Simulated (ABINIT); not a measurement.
# FeClO: optical-spectrum calculation (part 1 of 3)

System: FeClO (6 atoms in the cell).
Method: Kohn-Sham DFT of a periodic cell, PBEsol, PseudoDojo NC SR PBEsol v0.4.1 standard, spin-polarised (ABINIT 10.8.3).

The structure derives from an entry of the Crystallography Open Database.

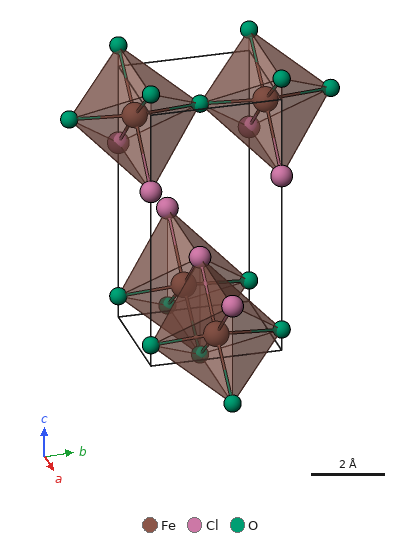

Figure 1. The structure (polyhedral view of the cell of the calculation, seen at an oblique angle; polyhedra are completed across the faces of the cell). An atom can appear more than once, as a periodic image.

Summary

- outcome: converged
- space group (tolerance 0.01 Å): Pmmn (59)
- electrons treated: 58
- free energy: −8603.2898 eV
- net moment of the cell: 7.96 μB
- pressure: 1.44 GPa
- largest force (length of the vector): 0.774 eV/Å
- hardware: 4 threads of Arm Neoverse V2, 24 GiB of memory available, shared host
- wall time: 12 min (CPU time 46 min)
- peak memory: 3.3 GiB

Further notes kept with the run: Slow version without MPI-IO support. Processors send data to master; FFT mesh is not compatible with symmetries. Wavefunction symmetrization might be affected by large errors!. Points of doubt noted for this run: no intraband term.

Input file
```
# Datasets
ndtset 3

# Pseudopotentials
pp_dirpath "./"
pseudos "Fe.upf, Cl.upf, O.upf"

# Structure
acell 3.3 3.75 7.65 Angstrom
rprim
     1.0000000000     0.0000000000     0.0000000000
     0.0000000000     1.0000000000     0.0000000000
     0.0000000000     0.0000000000     1.0000000000
ntypat 3
znucl 26 17 8
natom 6
typat 1 1 2 2 3 3
chkprim 0
chksymtnons 0
tolsym 1.0e-6
xred
            1/2            0.0   0.9030000000
            0.0            1/2   0.0970000000
            0.0            0.0   0.6950000000
            1/2            1/2   0.3050000000
            0.0            0.0   0.0830000000
            1/2            1/2   0.9170000000

# Plane-wave basis
ecut 41.0

# k points
ngkpt 8 8 4
nshiftk 1
shiftk 0.5 0.5 0.5
istwfk *1

# Exchange and correlation
ixc -116133

# Bands and occupations
occopt 3
tsmear 0.05 eV

# Spin
nsppol 2
spinat
     0.0000000000     0.0000000000     3.0000000000
     0.0000000000     0.0000000000     3.0000000000
     0.0000000000     0.0000000000     0.0000000000
     0.0000000000     0.0000000000     0.0000000000
     0.0000000000     0.0000000000     0.0000000000
     0.0000000000     0.0000000000     0.0000000000

# SCF cycle
nstep 80

# Output
iomode 3
prteig 0
prtebands 0

# Dataset 1: ground state
nband1 37
tolvrs1 1.0e-12
prtden1 1
prtwf1 0
kptopt1 1

# Dataset 2: empty bands at fixed density
iscf2 -3
getden2 1
nband2 39
nbdbuf2 4
tolwfr2 1.0e-12
nstep2 120
prtden2 0
kptopt2 1

# Dataset 3: wave functions and velocity matrix elements in the full zone
optdriver3 8
wfk_task3 "wfk_optics_fullbz"
getwfk3 2
nband3 35
kptopt3 1
prtevk3 1
inclvkb3 2
```

File optic.abi
```
&FILES
 ddkfile_1 = 'runo_DS3_1_EVK.nc',
 ddkfile_2 = 'runo_DS3_2_EVK.nc',
 ddkfile_3 = 'runo_DS3_3_EVK.nc',
 wfkfile = 'runo_DS3_WFK.nc'
/
&PARAMETERS
 broadening = 0.001837,
 domega = 0.002,
 maxomega = 0.8,
 scissor = 0.000000,
 tolerance = 0.002
/
&COMPUTATIONS
 num_lin_comp = 3,
 lin_comp = 11,22,33,
 num_nonlin_comp = 0
/
```

Launched with:
```bash
mpirun --bind-to none -np 4 abinit run.abi > log 2>&1
optic optic.abi > optic.log 2>&1
```

What the program printed
```
.Version 10.8.3 of ABINIT
 DATASET    1 : space group Pm m n (# 59); Bravais oP (primitive ortho.)
================================================================================
 Values of the parameters that define the memory need for DATASET  1.
     intxc =       0    ionmov =       0      iscf =       7    lmnmax =       6
     lnmax =       6     mgfft =      90  mpssoang =       3    mqgrid =    4167
     natom =       6  nloc_mem =       1    nspden =       2   nspinor =       1
    nsppol =       2      nsym =       8    n1xccc =    2501    ntypat =       3
    occopt =       3   xclevel =       2
       mpw =        8036          nfft =      145800          nkpt =          32
================================================================================
================================================================================

 DATASET    2 : space group Pm m n (# 59); Bravais oP (primitive ortho.)
================================================================================
 Values of the parameters that define the memory need for DATASET  2.
     intxc =       0    ionmov =       0      iscf =      -3    lmnmax =       6
     lnmax =       6     mgfft =      90  mpssoang =       3    mqgrid =    4167
     natom =       6  nloc_mem =       1    nspden =       2   nspinor =       1
    nsppol =       2      nsym =       8    n1xccc =    2501    ntypat =       3
    occopt =       3   xclevel =       2
       mpw =        8036          nfft =      145800          nkpt =          32
================================================================================
================================================================================

 DATASET    3 : space group Pm m n (# 59); Bravais oP (primitive ortho.)
================================================================================
 Values of the parameters that define the memory need for DATASET  3.
     intxc =       0    ionmov =       0      iscf =       7    lmnmax =       6
     lnmax =       6     mgfft =      90  mpssoang =       3    mqgrid =    4167
     natom =       6  nloc_mem =       1    nspden =       2   nspinor =       1
    nsppol =       2      nsym =       8    n1xccc =    2501    ntypat =       3
    occopt =       3   xclevel =       2
       mpw =        8036          nfft =      145800          nkpt =          32
================================================================================
================================================================================

--------------------------------------------------------------------------------
------------- Echo of variables that govern the present computation ------------
--------------------------------------------------------------------------------
 -outvars: echo values of preprocessed input variables --------
            acell      6.2360962155E+00  7.0864729722E+00  1.4456404863E+01 Bohr
              amu      5.58470000E+01  3.54527000E+01  1.59994000E+01
          chkprim           0
      chksymtnons           0
             ecut      4.10000000E+01 Hartree
           getden1          0
           getden2          1
           getden3          0
           getwfk1          0
           getwfk2          0
           getwfk3          2
             iscf1          7
             iscf2         -3
             iscf3          7
              ixc     -116133
           jdtset        1    2    3
         kptrlatt        8    0    0      0    8    0      0    0    4
          kptrlen      4.98887697E+01
            natom           6
            nband1         37
            nband2         39
            nband3         35
           nbdbuf1          0
           nbdbuf2          4
           nbdbuf3          0
           ndtset           3
            ngfft          36      45      90
             nkpt          32
           nspden           2
           nsppol           2
            nstep1         80
            nstep2        120
            nstep3         80
             nsym           8
           ntypat           3
           occopt           3
        optdriver1          0
        optdriver2          0
        optdriver3          8
           prtden1          1
           prtden2          0
           prtden3          1
        prtebands           0
           prteig           0
           prtevk1          0
           prtevk2          0
           prtevk3          1
            prtwf1          0
            prtwf2          1
            prtwf3          1
           shiftk      5.00000000E-01  5.00000000E-01  5.00000000E-01
          spgroup          59
           spinat      0.0000000000E+00  0.0000000000E+00  3.0000000000E+00
                       0.0000000000E+00  0.0000000000E+00  3.0000000000E+00
                       0.0000000000E+00  0.0000000000E+00  0.0000000000E+00
                       0.0000000000E+00  0.0000000000E+00  0.0000000000E+00
                       0.0000000000E+00  0.0000000000E+00  0.0000000000E+00
                       0.0000000000E+00  0.0000000000E+00  0.0000000000E+00
           tolsym      1.00000000E-06
           tolvrs1     1.00000000E-12
           tolvrs2     0.00000000E+00
           tolvrs3     0.00000000E+00
           tolwfr1     0.00000000E+00
           tolwfr2     1.00000000E-12
           tolwfr3     0.00000000E+00
           tsmear      1.83746611E-03 Hartree
            typat      1  1  2  2  3  3
         wfk_task1          0
         wfk_task2          0
         wfk_task3          7
           xangst      1.6500000000E+00  0.0000000000E+00  6.9079500000E+00
                       0.0000000000E+00  1.8750000000E+00  7.4205000000E-01
                       0.0000000000E+00  0.0000000000E+00  5.3167500000E+00
                       1.6500000000E+00  1.8750000000E+00  2.3332500000E+00
                       0.0000000000E+00  0.0000000000E+00  6.3495000000E-01
                       1.6500000000E+00  1.8750000000E+00  7.0150500000E+00
            xcart      3.1180481077E+00  0.0000000000E+00  1.3054133591E+01
                       0.0000000000E+00  3.5432364861E+00  1.4022712717E+00
                       0.0000000000E+00  0.0000000000E+00  1.0047201380E+01
                       3.1180481077E+00  3.5432364861E+00  4.4092034833E+00
                       0.0000000000E+00  0.0000000000E+00  1.1998816036E+00
                       3.1180481077E+00  3.5432364861E+00  1.3256523260E+01
             xred      5.0000000000E-01  0.0000000000E+00  9.0300000000E-01
                       0.0000000000E+00  5.0000000000E-01  9.7000000000E-02
                       0.0000000000E+00  0.0000000000E+00  6.9500000000E-01
                       5.0000000000E-01  5.0000000000E-01  3.0500000000E-01
                       0.0000000000E+00  0.0000000000E+00  8.3000000000E-02
                       5.0000000000E-01  5.0000000000E-01  9.1700000000E-01
            znucl       26.00000   17.00000    8.00000

================================================================================

 chkinp: Checking input parameters for consistency, jdtset=   1.

 chkinp: Checking input parameters for consistency, jdtset=   2.

 chkinp: Checking input parameters for consistency, jdtset=   3.

================================================================================
== DATASET  1 ==================================================================

--- !DatasetInfo
iteration_state: {dtset: 1, }
dimensions: {natom: 6, nkpt: 32, mband: 37, nsppol: 2, nspinor: 1, nspden: 2, mpw: 8036, }
cutoff_energies: {ecut:  41.0, pawecutdg:  -1.0, }
electrons: {nelect:   5.80000000E+01, charge:   0.00000000E+00, occopt:   3.00000000E+00, tsmear:   1.83746611E-03, }
meta: {optdriver: 0, ionmov: 0, optcell: 0, iscf: 7, paral_kgb: 0, }
...

 Real(R)+Recip(G) space primitive vectors, cartesian coordinates (Bohr,Bohr^-1):
 R(1)=  6.2360962  0.0000000  0.0000000  G(1)=  0.1603567  0.0000000  0.0000000
 R(2)=  0.0000000  7.0864730  0.0000000  G(2)=  0.0000000  0.1411139  0.0000000
 R(3)=  0.0000000  0.0000000 14.4564049  G(3)=  0.0000000  0.0000000  0.0691735
 Unit cell volume ucvol=  6.3885639E+02 bohr^3
 Angles (23,13,12)=  9.00000000E+01  9.00000000E+01  9.00000000E+01 degrees

 getcut: wavevector=  0.0000  0.0000  0.0000  ngfft=  36  45  90
         ecut(hartree)=     41.000   => boxcut(ratio)=   2.00278

--- Pseudopotential description ------------------------------------------------
- pspini: atom type   1  psp file is ./Fe.upf
  26.00000  16.00000  180301                  znucl, zion, pspdat
12 -116133 2 -1 1426                          pspcod,pspxc,lmax,lloc,mmax
     nproj     2     2     2

- pspini: atom type   2  psp file is ./Cl.upf
  17.00000   7.00000  180301                  znucl, zion, pspdat
12 -116133 2 -1 1028                          pspcod,pspxc,lmax,lloc,mmax
     nproj     2     2     2

- pspini: atom type   3  psp file is ./O.upf
   8.00000   6.00000  180301                  znucl, zion, pspdat
12 -116133 2 -1 936                           pspcod,pspxc,lmax,lloc,mmax
     nproj     2     2     1

   3.50693871E+03                                ecore*ucvol(ha*bohr**3)
--------------------------------------------------------------------------------

================================================================================

--- !BeginCycle
iteration_state: {dtset: 1, }
solver: {iscf: 7, nstep: 80, nline: 4, wfoptalg: 0, }
tolerances: {tolvrs: 1.00E-12, }
...

     iter   Etot(hartree)      deltaE(h)  residm     vres2   difmagsph maxmagsph
 ETOT  1  -314.31283242711    -3.143E+02 2.616E-01 8.284E+03 9.605E-01 9.605E-01
 ETOT  2  -301.56188147263     1.275E+01 5.660E-02 1.809E+05 8.761E-01 8.438E-02
 ETOT  3  -315.69617082358    -1.413E+01 3.741E-02 1.108E+04 1.207E+00 1.291E+00
 ETOT  4  -315.90004766418    -2.039E-01 1.456E-02 5.269E+03 7.762E-02 1.369E+00
 ETOT  5  -315.99866314159    -9.862E-02 3.506E-03 5.258E+03 1.552E-01 1.524E+00
 ETOT  6  -316.12478230484    -1.261E-01 3.370E-03 6.982E+02 3.074E-01 1.832E+00
 ETOT  7  -316.13744374279    -1.266E-02 9.870E-04 3.635E+02 2.089E-01 2.040E+00
 ETOT  8  -316.15007450482    -1.263E-02 1.014E-03 7.851E+01 3.627E-01 2.403E+00
 ETOT  9  -316.15378953738    -3.715E-03 8.730E-04 6.559E+01 1.928E-01 2.596E+00
 ETOT 10  -316.15260667579     1.183E-03 6.502E-04 6.589E+01 7.618E-02 2.672E+00
 ETOT 11  -316.16100849163    -8.402E-03 8.099E-04 1.863E+01 3.505E-01 3.023E+00
 ETOT 12  -316.16347272331    -2.464E-03 5.178E-04 1.916E+01 1.643E-01 3.187E+00
 ETOT 13  -316.16404007760    -5.674E-04 1.688E-04 3.737E+01 9.025E-02 3.277E+00
 ETOT 14  -316.16397452407     6.555E-05 4.215E-04 8.997E+00 6.286E-02 3.214E+00
 ETOT 15  -316.16470269226    -7.282E-04 2.541E-04 4.672E+00 5.637E-02 3.271E+00
 ETOT 16  -316.16506250923    -3.598E-04 5.968E-04 3.611E-02 4.453E-02 3.315E+00
 ETOT 17  -316.16506663143    -4.122E-06 2.332E-04 1.219E-02 2.180E-03 3.313E+00
 ETOT 18  -316.16506751971    -8.883E-07 5.183E-04 1.679E-02 2.844E-03 3.316E+00
 ETOT 19  -316.16506792111    -4.014E-07 1.577E-04 4.023E-03 7.159E-04 3.315E+00
 ETOT 20  -316.16506810679    -1.857E-07 3.261E-04 2.969E-03 4.977E-04 3.316E+00
 ETOT 21  -316.16506834782    -2.410E-07 8.441E-05 6.225E-04 9.489E-04 3.317E+00
 ETOT 22  -316.16506841686    -6.904E-08 1.683E-04 1.935E-04 5.796E-04 3.317E+00
 ETOT 23  -316.16506842985    -1.298E-08 4.308E-05 3.582E-06 2.382E-04 3.317E+00
 ETOT 24  -316.16506843022    -3.766E-10 1.221E-04 5.890E-06 7.493E-05 3.318E+00
 ETOT 25  -316.16506843050    -2.775E-10 4.113E-05 1.169E-07 8.337E-06 3.318E+00
 ETOT 26  -316.16506843049     9.720E-12 1.143E-04 1.097E-08 2.110E-06 3.318E+00
 ETOT 27  -316.16506843051    -1.603E-11 3.634E-05 1.107E-09 4.712E-07 3.318E+00
 ETOT 28  -316.16506843050     1.108E-11 9.930E-05 2.183E-10 3.758E-07 3.318E+00
 ETOT 29  -316.16506843050    -5.741E-12 2.999E-05 4.252E-11 5.456E-08 3.318E+00
 ETOT 30  -316.16506843051    -1.046E-11 8.094E-05 6.866E-12 1.180E-07 3.318E+00
 ETOT 31  -316.16506843050     9.948E-12 2.341E-05 3.285E-13 1.682E-08 3.318E+00

 At SCF step   31       vres2   =  3.28E-13 < tolvrs=  1.00E-12 =>converged.

 Cartesian components of stress tensor (hartree/bohr^3)
  sigma(1 1)=  6.99425112E-06  sigma(3 2)=  0.00000000E+00
  sigma(2 2)= -2.49234904E-05  sigma(3 1)=  0.00000000E+00
  sigma(3 3)= -1.29265983E-04  sigma(2 1)=  0.00000000E+00

--- !ResultsGS
iteration_state: {dtset: 1, }
comment   : Summary of ground state results
lattice_vectors:
- [  6.2360962,   0.0000000,   0.0000000, ]
- [  0.0000000,   7.0864730,   0.0000000, ]
- [  0.0000000,   0.0000000,  14.4564049, ]
lattice_lengths: [   6.23610,    7.08647,   14.45640, ]
lattice_angles: [ 90.000,  90.000,  90.000, ] # degrees, (23, 13, 12)
lattice_volume:   6.3885639E+02
convergence: {deltae:  9.948E-12, res2:  3.285E-13, residm:  2.341E-05, diffor: null, }
etotal    :  -3.16165068E+02
entropy   :   0.00000000E+00
fermie    :   1.45965107E-01
cartesian_stress_tensor: # hartree/bohr^3
- [  6.99425112E-06,   0.00000000E+00,   0.00000000E+00, ]
- [  0.00000000E+00,  -2.49234904E-05,   0.00000000E+00, ]
- [  0.00000000E+00,   0.00000000E+00,  -1.29265983E-04, ]
pressure_GPa:   1.4435E+00
xred      :
- [  5.0000E-01,   0.0000E+00,   9.0300E-01, Fe]
- [  0.0000E+00,   5.0000E-01,   9.7000E-02, Fe]
- [  0.0000E+00,   0.0000E+00,   6.9500E-01, Cl]
- [  5.0000E-01,   5.0000E-01,   3.0500E-01, Cl]
- [  0.0000E+00,   0.0000E+00,   8.3000E-02,  O]
- [  5.0000E-01,   5.0000E-01,   9.1700E-01,  O]
cartesian_forces: # hartree/bohr
- [  3.68955870E-32,   4.08170609E-31,   3.78793015E-03, ]
- [ -1.84477935E-31,  -3.71064190E-32,  -3.78793015E-03, ]
- [  3.68955870E-32,  -3.71064190E-32,  -1.50471247E-02, ]
- [  3.68955870E-32,  -3.71064190E-32,   1.50471247E-02, ]
- [  3.68955870E-32,  -3.71064190E-32,  -1.02801928E-02, ]
- [  3.68955870E-32,  -2.59744933E-31,   1.02801928E-02, ]
force_length_stats: {min:   3.78793015E-03, max:   1.50471247E-02, mean:   9.70508253E-03, }
...

 Integrated electronic and magnetization densities in atomic spheres:
 ------------------------------------------------------------------------------------------------------------
 Radius=ratsph(iatom), smearing ratsm=  0.0000. Diff(up-dn)=approximate z local magnetic moment.
    Atom    Radius    up_density   dn_density  Total(up+dn)  Diff(up-dn)
    1 Fe   2.00000     8.615905     5.298399     13.914303     3.317506
    2 Fe   2.00000     8.614546     5.297488     13.912034     3.317059
    3 Cl   2.00000     2.631110     2.437266      5.068376     0.193844
    4 Cl   2.00000     2.629186     2.435283      5.064469     0.193903
    5  O   2.00000     3.268290     2.961411      6.229701     0.306880
    6  O   2.00000     3.268913     2.962171      6.231084     0.306742
 ------------------------------------------------------------------------------------------------------------
  Sum:                29.027950    21.392017     50.419967     7.635933
 Total magnetization (from the atomic spheres):                7.635933
 Total magnetization (exact up - dn):                          7.964907
```
